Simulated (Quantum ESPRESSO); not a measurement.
## Run report: SnS, band-structure run (part 1 of 2)

SnS (Fm-3m, 2 atoms in the cell), computed with Kohn-Sham DFT of a periodic cell, LDA, spin-orbit coupling, PseudoDojo 0.4 FR PBEsol standard, no spin polarisation (Quantum ESPRESSO 7.5).

The structure derives from an entry of the Crystallography Open Database.

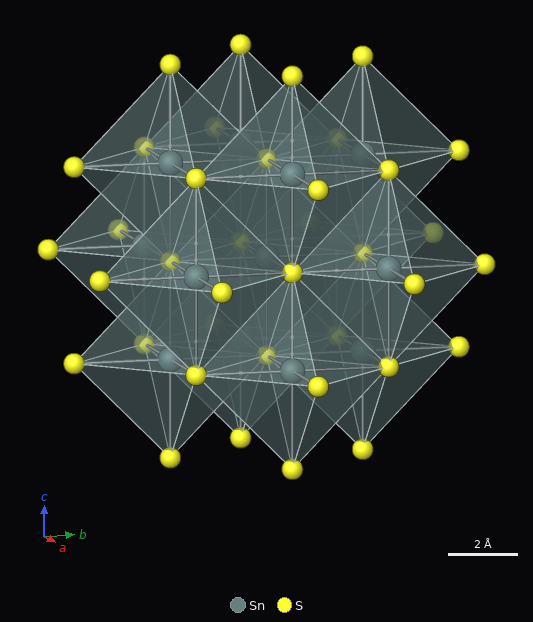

The structure as given in the input (polyhedral view of the cell 4 times as large as that of the calculation, set on its symmetry axes, seen slightly off an axis; polyhedra are completed across the faces of the cell).

**Input file**
```
&CONTROL
  calculation = 'scf'
  prefix = 'pwscf'
  outdir = './tmp'
  pseudo_dir = './pseudo'
  tprnfor = .true.
  tstress = .true.
  disk_io = 'low'
/
&SYSTEM
  ibrav = 0
  A = 4.10121933
  nat = 2
  ntyp = 2
  ecutwfc = 72
  nbnd = 32
  input_dft = 'pz'
  occupations = 'smearing'
  smearing = 'mp'
  degauss = 0.00734986
  noncolin = .true.
  lspinorb = .true.
/
&ELECTRONS
  conv_thr = 4d-10
  electron_maxstep = 120
  mixing_beta = 0.5
/
ATOMIC_SPECIES
Sn   118.7100 Sn.upf
S     32.0600 S.upf
CELL_PARAMETERS alat
   0.0000000000    0.7071067813    0.7071067813
   0.7071067813    0.0000000000    0.7071067813
   0.7071067813    0.7071067813    0.0000000000
ATOMIC_POSITIONS alat
Sn     0.7071067813    0.7071067813    0.7071067813
S      0.0000000000    0.0000000000    0.0000000000
K_POINTS automatic
8 8 8 0 0 0
```

**File pp_density.in**
```
&INPUTPP
  prefix = 'pwscf'
  outdir = './tmp'
  filplot = 'density.dat'
  plot_num = 0
/
&PLOT
  nfile = 1
  filepp(1) = 'density.dat'
  iflag = 3
  output_format = 6
  fileout = 'density.cube'
/
```

**File pp_potential.in**
```
&INPUTPP
  prefix = 'pwscf'
  outdir = './tmp'
  filplot = 'potential.dat'
  plot_num = 11
/
&PLOT
  nfile = 1
  filepp(1) = 'potential.dat'
  iflag = 3
  output_format = 6
  fileout = 'potential.cube'
/
```

**File bands.in**
```
&CONTROL
  calculation = 'bands'
  prefix = 'pwscf'
  outdir = './tmp'
  pseudo_dir = './pseudo'
  disk_io = 'low'
  verbosity = 'high'
/
&SYSTEM
  ibrav = 0
  A = 4.10121933
  nat = 2
  ntyp = 2
  ecutwfc = 72
  nbnd = 32
  input_dft = 'pz'
  occupations = 'smearing'
  smearing = 'mp'
  degauss = 0.00734986
  noncolin = .true.
  lspinorb = .true.
/
&ELECTRONS
  conv_thr = 1d-08
  electron_maxstep = 120
  mixing_beta = 0.5
  diago_full_acc = .true.
/
ATOMIC_SPECIES
Sn   118.7100 Sn.upf
S     32.0600 S.upf
CELL_PARAMETERS alat
   0.0000000000    0.7071067813    0.7071067813
   0.7071067813    0.0000000000    0.7071067813
   0.7071067813    0.7071067813    0.0000000000
ATOMIC_POSITIONS alat
Sn     0.7071067813    0.7071067813    0.7071067813
S      0.0000000000    0.0000000000    0.0000000000
K_POINTS crystal
60
 0.0000000000  0.0000000000  0.0000000000 1
 0.0625000000  0.0000000000  0.0625000000 1
 0.1250000000  0.0000000000  0.1250000000 1
 0.1875000000  0.0000000000  0.1875000000 1
 0.2500000000  0.0000000000  0.2500000000 1
 0.3125000000  0.0000000000  0.3125000000 1
 0.3750000000  0.0000000000  0.3750000000 1
 0.4375000000  0.0000000000  0.4375000000 1
 0.5000000000  0.0000000000  0.5000000000 1
 0.5000000000  0.0625000000  0.5625000000 1
 0.5000000000  0.1250000000  0.6250000000 1
 0.5000000000  0.1875000000  0.6875000000 1
 0.5000000000  0.2500000000  0.7500000000 1
 0.4375000000  0.3125000000  0.7500000000 1
 0.3750000000  0.3750000000  0.7500000000 1
 0.3375000000  0.3375000000  0.6750000000 1
 0.3000000000  0.3000000000  0.6000000000 1
 0.2625000000  0.2625000000  0.5250000000 1
 0.2250000000  0.2250000000  0.4500000000 1
 0.1875000000  0.1875000000  0.3750000000 1
 0.1500000000  0.1500000000  0.3000000000 1
 0.1125000000  0.1125000000  0.2250000000 1
 0.0750000000  0.0750000000  0.1500000000 1
 0.0375000000  0.0375000000  0.0750000000 1
 0.0000000000  0.0000000000  0.0000000000 1
 0.0625000000  0.0625000000  0.0625000000 1
 0.1250000000  0.1250000000  0.1250000000 1
 0.1875000000  0.1875000000  0.1875000000 1
 0.2500000000  0.2500000000  0.2500000000 1
 0.3125000000  0.3125000000  0.3125000000 1
 0.3750000000  0.3750000000  0.3750000000 1
 0.4375000000  0.4375000000  0.4375000000 1
 0.5000000000  0.5000000000  0.5000000000 1
 0.5250000000  0.4500000000  0.5250000000 1
 0.5500000000  0.4000000000  0.5500000000 1
 0.5750000000  0.3500000000  0.5750000000 1
 0.6000000000  0.3000000000  0.6000000000 1
 0.6250000000  0.2500000000  0.6250000000 1
 0.5833333333  0.2500000000  0.6666666667 1
 0.5416666667  0.2500000000  0.7083333333 1
 0.5000000000  0.2500000000  0.7500000000 1
 0.5000000000  0.2857142857  0.7142857143 1
 0.5000000000  0.3214285714  0.6785714286 1
 0.5000000000  0.3571428571  0.6428571429 1
 0.5000000000  0.3928571429  0.6071428571 1
 0.5000000000  0.4285714286  0.5714285714 1
 0.5000000000  0.4642857143  0.5357142857 1
 0.5000000000  0.5000000000  0.5000000000 1
 0.4821428571  0.4821428571  0.5357142857 1
 0.4642857143  0.4642857143  0.5714285714 1
 0.4464285714  0.4464285714  0.6071428571 1
 0.4285714286  0.4285714286  0.6428571429 1
 0.4107142857  0.4107142857  0.6785714286 1
 0.3928571429  0.3928571429  0.7142857143 1
 0.3750000000  0.3750000000  0.7500000000 1
 0.6250000000  0.2500000000  0.6250000000 1
 0.5937500000  0.1875000000  0.5937500000 1
 0.5625000000  0.1250000000  0.5625000000 1
 0.5312500000  0.0625000000  0.5312500000 1
 0.5000000000  0.0000000000  0.5000000000 1
```

Machine: 1 thread of Arm Neoverse V2, 24 GiB of memory available, shared host.

Launch command:
```bash
OMP_NUM_THREADS=1 pw.x -in pw.in > pw.out
OMP_NUM_THREADS=1 pp.x -in pp_density.in > pp_density.out
OMP_NUM_THREADS=1 pp.x -in pp_potential.in > pp_potential.out
OMP_NUM_THREADS=1 pw.x -in bands.in > bands.out
```

**Output**
```
This program is part of the open-source Quantum ESPRESSO suite
     for quantum simulation of materials; please cite
         "P. Giannozzi et al., J. Phys.:Condens. Matter 21 395502 (2009);
         "P. Giannozzi et al., J. Phys.:Condens. Matter 29 465901 (2017);
         "P. Giannozzi et al., J. Chem. Phys. 152 154105 (2020);
          URL
     in publications or presentations arising from this work. More details at

     IMPORTANT: XC functional enforced from input :
     Exchange-correlation= PZ
                           (   1   1   0   0   0   0   0)
     Any further DFT definition will be discarded
     Please, verify this is what you really want

     Message from routine setup:
     using ibrav=0 with symmetry is DISCOURAGED, use correct ibrav instead

     G-vector sticks info
     --------------------
     sticks:   dense  smooth     PW     G-vecs:    dense   smooth      PW
     Sum        1189    1189    349                27317    27317    4285

     Using Slab Decomposition

     bravais-lattice index     =            0
     lattice parameter (alat)  =       7.7502  a.u.
     unit-cell volume          =     329.1703 (a.u.)^3
     number of atoms/cell      =            2
     number of atomic types    =            2
     number of electrons       =        20.00
     number of Kohn-Sham states=           32
     kinetic-energy cutoff     =      72.0000  Ry
     charge density cutoff     =     288.0000  Ry
     scf convergence threshold =      4.0E-10
     mixing beta               =       0.5000
     number of iterations used =            8  plain     mixing
     Exchange-correlation= PZ
                           (   1   1   0   0   0   0   0)
     Non magnetic calculation with spin-orbit

     celldm(1)=   7.750181  celldm(2)=   0.000000  celldm(3)=   0.000000
     celldm(4)=   0.000000  celldm(5)=   0.000000  celldm(6)=   0.000000

     crystal axes: (cart. coord. in units of alat)
               a(1) = (   0.000000   0.707107   0.707107 )
               a(2) = (   0.707107   0.000000   0.707107 )
               a(3) = (   0.707107   0.707107   0.000000 )

     reciprocal axes: (cart. coord. in units 2 pi/alat)
               b(1) = ( -0.707107  0.707107  0.707107 )
               b(2) = (  0.707107 -0.707107  0.707107 )
               b(3) = (  0.707107  0.707107 -0.707107 )

     PseudoPot. # 1 for Sn read from file:
     Sn.upf
     Pseudo is Norm-conserving + core correction, Zval = 14.0
     Generated using ONCVPSP code by D. R. Hamann
     Using radial grid of 1648 points, 10 beta functions with:
                l(1) =   0
                l(2) =   0
                l(3) =   1
                l(4) =   1
                l(5) =   1
                l(6) =   1
                l(7) =   2
                l(8) =   2
                l(9) =   2
               l(10) =   2

     PseudoPot. # 2 for S  read from file:
     S.upf
     Pseudo is Norm-conserving + core correction, Zval =  6.0
     Generated using ONCVPSP code by D. R. Hamann
     Using radial grid of 1146 points, 10 beta functions with:
                l(1) =   0
                l(2) =   0
                l(3) =   1
                l(4) =   1
                l(5) =   1
                l(6) =   1
                l(7) =   2
                l(8) =   2
                l(9) =   2
               l(10) =   2

     atomic species   valence    mass     pseudopotential
     Sn               14.00   118.71000     Sn( 1.00)
     S                 6.00    32.06000     S ( 1.00)

     48 Sym. Ops., with inversion, found

   Cartesian axes

     site n.     atom                  positions (alat units)
         1        Sn     tau(   1) = (   0.7071068   0.7071068   0.7071068  )
         2        S      tau(   2) = (   0.0000000   0.0000000   0.0000000  )

     number of k points=    29  Methfessel-Paxton smearing, width (Ry)=  0.0073
                       cart. coord. in units 2pi/alat
        k(    1) = (   0.0000000   0.0000000   0.0000000), wk =   0.0019531
        k(    2) = (   0.0883883   0.0883883  -0.0883883), wk =   0.0156250
        k(    3) = (   0.1767767   0.1767767  -0.1767767), wk =   0.0156250
        k(    4) = (   0.2651650   0.2651650  -0.2651650), wk =   0.0156250
        k(    5) = (  -0.3535534  -0.3535534   0.3535534), wk =   0.0078125
        k(    6) = (   0.1767767   0.0000000   0.0000000), wk =   0.0117188
        k(    7) = (   0.2651650   0.0883883  -0.0883883), wk =   0.0468750
        k(    8) = (   0.3535534   0.1767767  -0.1767767), wk =   0.0468750
        k(    9) = (  -0.2651650  -0.4419417   0.4419417), wk =   0.0468750
        k(   10) = (  -0.1767767  -0.3535534   0.3535534), wk =   0.0468750
        k(   11) = (  -0.0883883  -0.2651650   0.2651650), wk =   0.0468750
        k(   12) = (   0.0000000  -0.1767767   0.1767767), wk =   0.0234375
        k(   13) = (   0.3535534   0.0000000   0.0000000), wk =   0.0117188
        k(   14) = (   0.4419417   0.0883883  -0.0883883), wk =   0.0468750
        k(   15) = (  -0.1767767  -0.5303301   0.5303301), wk =   0.0468750
        k(   16) = (  -0.0883883  -0.4419417   0.4419417), wk =   0.0468750
        k(   17) = (   0.0000000  -0.3535534   0.3535534), wk =   0.0234375
        k(   18) = (   0.5303301   0.0000000  -0.0000000), wk =   0.0117188
        k(   19) = (  -0.0883883  -0.6187184   0.6187184), wk =   0.0468750
        k(   20) = (  -0.0000000  -0.5303301   0.5303301), wk =   0.0234375
        k(   21) = (  -0.7071068   0.0000000   0.0000000), wk =   0.0058594
        k(   22) = (   0.3535534   0.1767767  -0.0000000), wk =   0.0468750
        k(   23) = (  -0.2651650  -0.4419417   0.6187184), wk =   0.0937500
        k(   24) = (  -0.1767767  -0.3535534   0.5303301), wk =   0.0468750
        k(   25) = (  -0.1767767  -0.5303301   0.7071068), wk =   0.0468750
        k(   26) = (  -0.0883883  -0.4419417   0.6187184), wk =   0.0937500
        k(   27) = (  -0.0000000  -0.3535534   0.5303301), wk =   0.0468750
        k(   28) = (  -0.7071068   0.1767767   0.0000000), wk =   0.0234375
        k(   29) = (  -0.7071068   0.3535534   0.0000000), wk =   0.0117188

     Dense  grid:    27317 G-vectors     FFT dimensions: (  45,  45,  45)

     Initial potential from superposition of free atoms

     starting charge      19.9985, renormalised to      20.0000
     Starting wfcs are   26 randomized atomic wfcs +    6 random wfcs

     Self-consistent Calculation

     iteration #  1     ecut=    72.00 Ry     beta= 0.50
     Davidson diagonalization with overlap
     ethr =  1.00E-02,  avg # of iterations =  6.9

     Threshold (ethr) on eigenvalues was too large:
     Diagonalizing with lowered threshold

     Davidson diagonalization with overlap
     ethr =  3.22E-04,  avg # of iterations =  5.0

     total energy              =    -179.11311631 Ry
     estimated scf accuracy    <       0.06393733 Ry

     iteration #  2     ecut=    72.00 Ry     beta= 0.50
     Davidson diagonalization with overlap
     ethr =  3.20E-04,  avg # of iterations =  2.8

     total energy              =    -179.13040960 Ry
     estimated scf accuracy    <       0.01039236 Ry

     iteration #  3     ecut=    72.00 Ry     beta= 0.50
     Davidson diagonalization with overlap
     ethr =  5.20E-05,  avg # of iterations =  4.2

     total energy              =    -179.13222236 Ry
     estimated scf accuracy    <       0.00058420 Ry

     iteration #  4     ecut=    72.00 Ry     beta= 0.50
     Davidson diagonalization with overlap
     ethr =  2.92E-06,  avg # of iterations =  7.4

     total energy              =    -179.13224568 Ry
     estimated scf accuracy    <       0.00000646 Ry

     iteration #  5     ecut=    72.00 Ry     beta= 0.50
     Davidson diagonalization with overlap
     ethr =  3.23E-08,  avg # of iterations =  2.4

     total energy              =    -179.13224725 Ry
     estimated scf accuracy    <       0.00000033 Ry

     iteration #  6     ecut=    72.00 Ry     beta= 0.50
     Davidson diagonalization with overlap
     ethr =  1.64E-09,  avg # of iterations =  2.8

     total energy              =    -179.13224732 Ry
     estimated scf accuracy    <       0.00000003 Ry

     iteration #  7     ecut=    72.00 Ry     beta= 0.50
     Davidson diagonalization with overlap
     ethr =  1.60E-10,  avg # of iterations =  2.3

     total energy              =    -179.13224732 Ry
     estimated scf accuracy    <          4.2E-09 Ry

     iteration #  8     ecut=    72.00 Ry     beta= 0.50
     Davidson diagonalization with overlap
     ethr =  2.10E-11,  avg # of iterations =  2.2

     End of self-consistent calculation

          k = 0.0000 0.0000 0.0000 (  3479 PWs)   bands (ev):

   -13.5132 -13.5132 -13.5132 -13.5132 -12.4819 -12.4819 -12.4795 -12.4795
   -12.4795 -12.4795  -5.4262  -5.4262   3.6255   3.6255   5.8998   5.8998
     6.0690   6.0690   6.0690   6.0690  12.7210  12.7210  13.5270  13.5270
    13.5270  13.5270  14.4523  14.4523  14.4523  14.4523  14.4906  14.4906

          k = 0.0884 0.0884-0.0884 (  3416 PWs)   bands (ev):

   -13.5133 -13.5133 -13.5120 -13.5120 -12.4813 -12.4813 -12.4796 -12.4796
   -12.4780 -12.4780  -5.2976  -5.2976   2.9295   2.9295   5.9702   5.9702
     6.0844   6.0844   6.5876   6.5876  11.9016  11.9016  12.4601  12.4601
    12.6161  12.6161  14.6048  14.6048  14.8694  14.8694  14.8861  14.8861

          k = 0.1768 0.1768-0.1768 (  3398 PWs)   bands (ev):

   -13.5135 -13.5135 -13.5089 -13.5089 -12.4844 -12.4844 -12.4754 -12.4754
   -12.4743 -12.4743  -4.9457  -4.9457   1.7092   1.7092   6.0495   6.0495
     6.1378   6.1378   7.4359   7.4359  10.6249  10.6249  11.0922  11.0922
    11.3480  11.3480  14.9078  14.9078  15.8469  15.8469  15.8530  15.8530

          k = 0.2652 0.2652-0.2652 (  3398 PWs)   bands (ev):

   -13.5137 -13.5137 -13.5059 -13.5059 -12.4877 -12.4877 -12.4709 -12.4709
   -12.4705 -12.4705  -4.5052  -4.5052   0.6483   0.6483   6.1596   6.1596
     6.2200   6.2200   8.0831   8.0831   9.6302   9.6302  10.1092  10.1092
    10.4378  10.4378  15.8447  15.8447  17.3054  17.3054  17.3167  17.3167

          k =-0.3536-0.3536 0.3536 (  3426 PWs)   bands (ev):

   -13.5139 -13.5139 -13.5047 -13.5047 -12.4891 -12.4891 -12.4691 -12.4691
   -12.4690 -12.4690  -4.2794  -4.2794   0.2023   0.2023   6.2197   6.2197
     6.2651   6.2651   8.4270   8.4270   9.1552   9.1552   9.7353   9.7353
    10.1041  10.1041  16.7918  16.7918  18.5807  18.5807  18.6454  18.6454
```

Time and hardware: the LDA band structure with spin-orbit coupling behind this (2 atoms in its input) took 4.8 min on one thread of Arm Neoverse V2. The machine was shared with other jobs, which can slow a run.
